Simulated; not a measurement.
The coordinates of a crystal:

```
CELL_PARAMETERS angstrom
3.86130 0.00000 0.00000
-1.93065 3.34398 0.00000
0.00000 0.00000 20.06280
ATOMIC_POSITIONS crystal
Na 0.00000 0.00000 0.00000
Sc 0.66667 0.33333 0.83333
Se 0.33333 0.66667 0.90850
Se 0.00000 0.00000 0.75817
Na 0.66667 0.33333 0.33333
Sc 0.33333 0.66667 0.16667
Se 0.00000 0.00000 0.24183
Se 0.66667 0.33333 0.09150
Na 0.33333 0.66667 0.66667
Sc 0.00000 0.00000 0.50000
Se 0.66667 0.33333 0.57516
Se 0.33333 0.66667 0.42484
```

Q: What crystal do these data define?

A: The solid is NaScSe₂. It belongs to space group R-3m (No. 166) and has a rhombohedral (trigonal R) lattice. It belongs to the family called α-NaFeO₂ type. The cell has 12 atoms, namely 3 Na, 3 Sc, 6 Se. The polyhedra are ScSe6 octahedra; they share edges. Each Na has six Se in a distorted octahedral arrangement at 2.89 Å. The neighbours of Sc are six Se in an octahedral arrangement at 2.69 Å. About every Se there are three Na and three Sc in a distorted octahedral arrangement (2.89 Å to Na, 2.69 Å to Sc). With all bonds counted the structure is a three-dimensional framework. Leaving out the bonds to Na, what remains is ScSe2 layers parallel to (001).

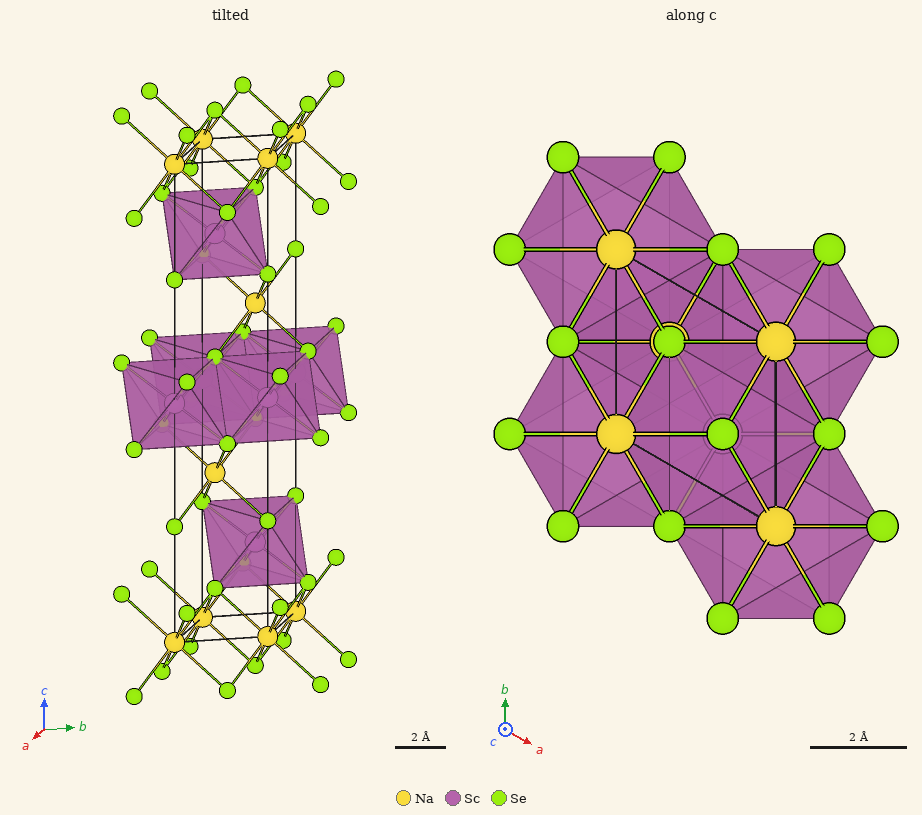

Shown here is a polyhedral view of the crystal, taken slightly off an axis and along the c axis. Thin lines show the conventional unit cell, with boundary atoms drawn in all their periodic places. Some neighbours outside the box are added. Colours: sodium yellow, scandium pink, selenium green.

Its origin is a structure based on an entry of the Crystallography Open Database. It was relaxed at fixed volume with the program, DFT r2SCAN, scalar-relativistic, plane waves, PAW.

Timing: the r2SCAN fixed-volume relaxation behind this (4 atoms in its input) took 2 min on one thread (processor not recorded). The program was a development build.
